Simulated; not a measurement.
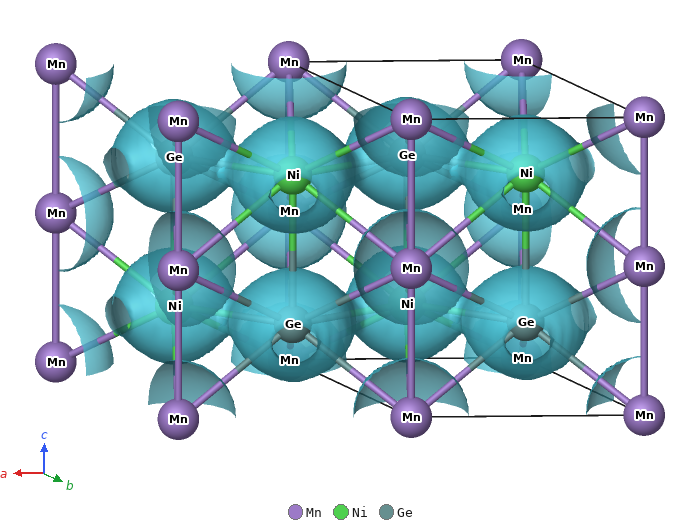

Figure 1: MnNiGe. Isosurface of the valence electron density at 0.4 e/Å³ (cyan), seen at an oblique angle. Sticks mark near contacts.

Space group P6₃/mmc; a structure from a database of computed crystals, not necessarily the ambient phase; computed pressure about −17 GPa in this cell; computed without spin polarisation.

These are results of DFT PBEsol, scalar-relativistic, plane waves, PAW, not measurements.

Core electrons are frozen (PAW), and the valence fields are smoothed inside the atomic spheres.

Question: Which contacts does the surface bridge?

Answer: At this value the density is joined into sheets; it holds about 85 % of the electrons treated as valence (semicore included). It bridges the shortest Ni–Ge (2.33 Å) contacts, where the density stays above the isovalue. It is pinched off along the shortest Mn–Ni (2.69 Å), Mn–Ge (2.69 Å) and Mn–Mn (2.70 Å) contacts. On the grid the lowest density along these lines, outside the cores, is 0.48 e/Å³ (Ni–Ge, 2.33 Å), 0.26 e/Å³ (Mn–Ni, 2.69 Å), 0.28 e/Å³ (Mn–Ge, 2.69 Å) and 0.28 e/Å³ (Mn–Mn, 2.70 Å).

Timing: the PBEsol single point behind this (6 atoms in its input) took 36 s on one thread of Arm Neoverse V1, with a peak memory of 0.57 GiB. The command was `dft run input.yaml --threads 1 --pin off --max-ram 2560MiB --backend cpu --events-out ev --progress --plain --runs-dir out`. The host was shared, and the program was a development build.
